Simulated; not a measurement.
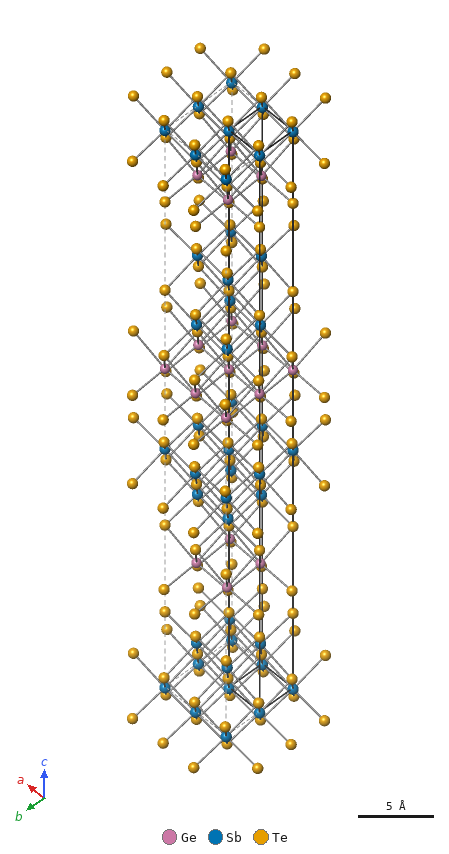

Structure drawing (ball-and-stick), viewed from a general direction. The solid box is one conventional unit cell, and 2×2×1 cells are shown. Some atoms of the next cells are drawn as well. Cell: a = 4.309 Å, b = 4.309 Å, c = 41.691 Å, α = 90.00°, β = 90.00°, γ = 120.00°.

Describe the crystal.

Chemical formula GeSb$_{2}$Te$_{4}$. Its lattice is rhombohedral (trigonal R), its space group R3m (No. 160). The cell has 21 atoms, namely 3 Ge, 6 Sb, 12 Te. Neighbours within bonding distance: Ge 6, Sb 6 and Te 3 to 6 (mean 4.5).

Provenance: a structure listed in the Materials Project. Earlier steps of the study may have refined or changed the cell and positions. A calculation with the program used it as input.

Time and hardware: a run of the PBEsol single point behind this took 50 s of wall time on 2 threads of Intel Xeon at 2.5 GHz (Skylake/Cascade Lake). Shared host; development build.
